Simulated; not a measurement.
System: Al3Cu2.

Input

```
crystal:
  lattice:
    - [3.9282735713, 0.0, 0.0]
    - [-1.9641367857, 3.5437340685, 0.0]
    - [0.0, 0.0, 4.9927787]
  atoms:
    - { symbol: Cu, position: [0.6666666667, 0.3333333333, 0.16048787] }
    - { symbol: Cu, position: [0.3333333333, 0.6666666667, 0.83951213] }
    - { symbol: Al, position: [0.6666666667, 0.3333333333, 0.65007465] }
    - { symbol: Al, position: [0.3333333333, 0.6666666667, 0.34992535] }
    - { symbol: Al, position: [0.0, 0.0, 0.0] }
hamiltonian:
  xc: pbe
  pseudopotentials: { kind: paw }
kpoints:
  mp_grid: { grid: [6, 6, 5] }
scf:
  occupations: { method: fermi_dirac, width: 0.05 }
output:
  forces: true
  stress: true
  eigenvalues: true
  write_density: true
  write_potential: true
  elf: true
  volumetric_format: npy
relax:
  f_tol: 0.01
  max_steps: 40
```

Command:

```sh
dft run input.yaml --threads 2 --pin off --max-ram 5632MiB --backend cpu --events-out ev --progress --plain --runs-dir out
```

Below, planes, directions and counts refer to the conventional cell (a = 7.09 Å, b = 3.93 Å, c = 4.99 Å, α = 90.00°, β = 90.00°, γ = 90.00°).

The fields are those of the relaxed geometry.

Space group C2/m; a cell that goes back to a database of computed crystals (as listed there, or changed since), not necessarily the ambient phase; computed pressure about 9 GPa in this cell.

Method: Kohn-Sham DFT of a periodic cell, PBE, built-in PAW.

What will maps of the valence pseudo-density and electron localisation function show?

Answer. Al–Cu (2.44 Å): ρ is about 0.33 e/Å³ halfway; the ELF peaks at about 0.70 between the atoms.
Al–Cu (2.56 Å): ρ at the midpoint is about 0.26 e/Å³; the ELF is about 0.35 at the midpoint.

Metal or insulator at this level of theory?

Answer. It is metallic or semimetallic at this level of theory: no gap opens.

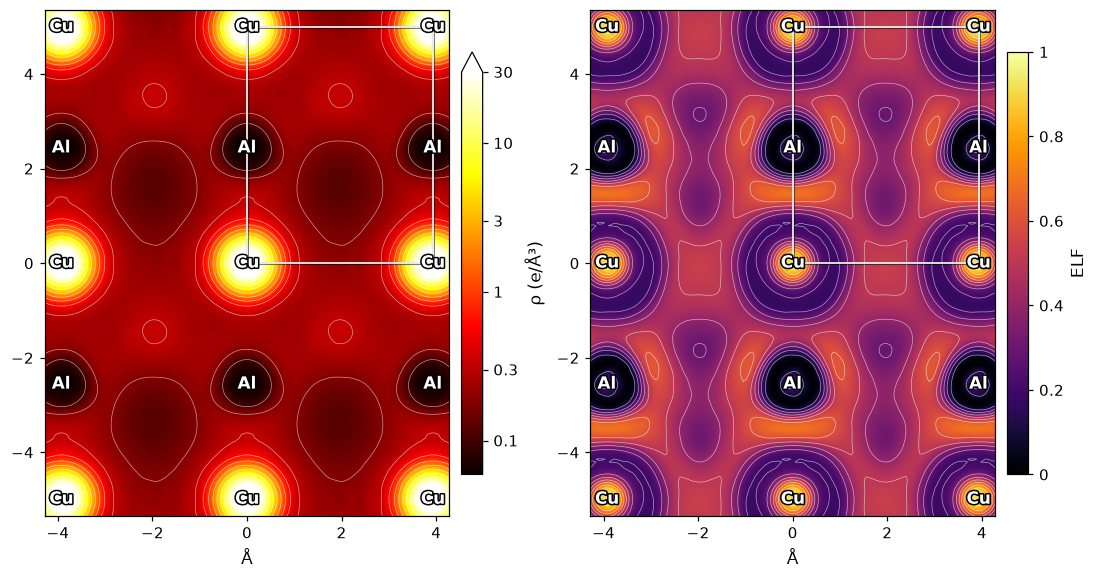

Computed valence pseudo-density and electron localisation function on the (100) plane of the conventional cell, in this order. 

The density is the valence pseudo-density of a PAW calculation; it isn't the true density close to the nuclei.

Cost: the PBE relaxation behind this (5 atoms in its input) took 12 s of wall time on 2 threads of Arm Neoverse V2, with a peak memory of 0.4 GiB. The host was shared, and the program was a development build.
